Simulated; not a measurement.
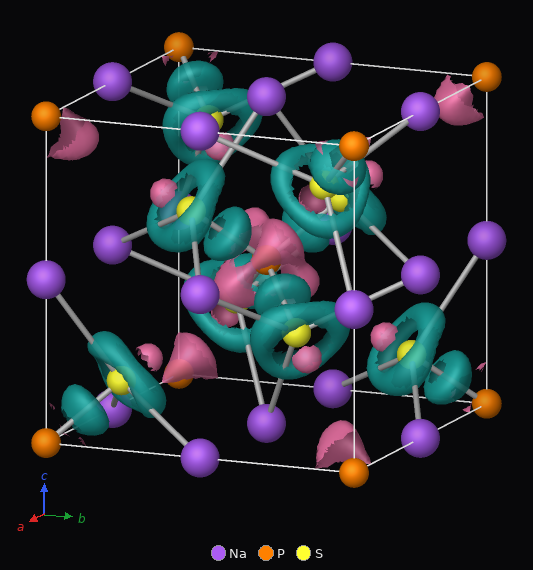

The picture shows: Na3PS4. Bonding charge density, ρ(crystal) − Σ ρ(neutral atoms): teal surfaces at +0.06 and pink ones at −0.06 e/Å³, in the conventional cell seen slightly off an axis (the regions close to the nuclei are left out). Cores are masked to 1.0 Å (Na), 0.8 Å (P) and 0.7 Å (S).

Space group I-43m; not relaxed (largest force 0.3 eV/Å). The cell comes from a database of computed structures, not from a measurement.

Level of theory: DFT PBE, scalar-relativistic, plane waves, PAW.

In a PAW calculation such maps are meaningful between the atoms, not at the nuclei.

The calculation's input:

```
crystal:
  lattice:
    - [-3.47333428, 3.47333428, 3.47333428]
    - [3.47333428, -3.47333428, 3.47333428]
    - [3.47333428, 3.47333428, -3.47333428]
  atoms:
    - { symbol: Na, position: [0.0, 0.5, 0.5] }
    - { symbol: Na, position: [0.5, 0.5, 0.0] }
    - { symbol: Na, position: [0.5, 0.0, 0.5] }
    - { symbol: P, position: [0.0, 0.0, 0.0] }
    - { symbol: S, position: [0.34167049, 0.0, 0.0] }
    - { symbol: S, position: [0.65832951, 0.65832951, 0.65832951] }
    - { symbol: S, position: [0.0, 0.0, 0.34167049] }
    - { symbol: S, position: [0.0, 0.34167049, 0.0] }
basis:
  ecutwfc: 420
  fft_grid_basis: typed
kpoints:
  mp_grid: { grid: [6, 6, 6] }
hamiltonian:
  xc: pbe
  pseudopotentials: { kind: paw }
scf:
  occupations: { method: gaussian, width: 0.05 }
output:
  forces: true
  stress: true
  eigenvalues: true
  bader: true
  write_density: true
  volumetric_format: npy
  elf: true
```

Command:

```sh
dft run input.yaml --threads 2 --pin off --max-ram 4096MiB --backend cpu --events-out ev --progress --plain --runs-dir out
```

The picture shows the conventional cell (a = 6.95 Å, b = 6.95 Å, c = 6.95 Å, α = 90.00°, β = 90.00°, γ = 90.00°).

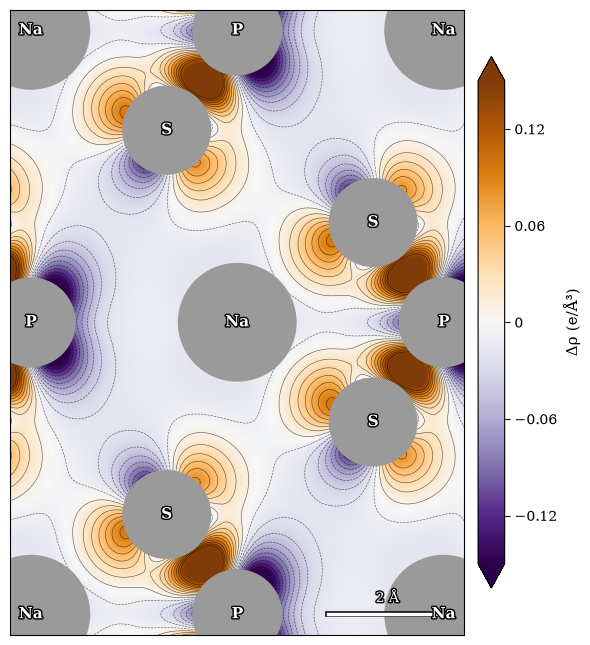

Second picture: a map on the (011̄) plane of the conventional cell, with grey discs over the atomic cores.

### Read the map: where is density gained and where lost?

P–S (2.06 Å): Δρ is +0.24 e/Å³ at the midpoint, where it peaks: bond charge of a polar bond.
Na–S (2.84 Å): Δρ is +0.03 e/Å³ at the midpoint.
Na–Na (3.47 Å): Δρ is −0.019 e/Å³ at the midpoint (this contact isn't in the plane drawn).
Over the whole cell, outside the masked cores, the largest gain, 0.24 e/Å³, lies 0.9 Å from a phosphorus nucleus and 1.1 Å from a sulfur one, and the largest loss lies at the edge of the masked core of P.
In all about 0.21 e an atom is rearranged against the free atoms.
Bader charges: Na +0.85, P +1.34 and S −0.97 e.

Run time: the run behind this (8 atoms in its input) needed 62 s on 2 threads of Arm Neoverse N1, with a peak memory of 0.42 GiB. The host was shared with other jobs. The program was a development build.
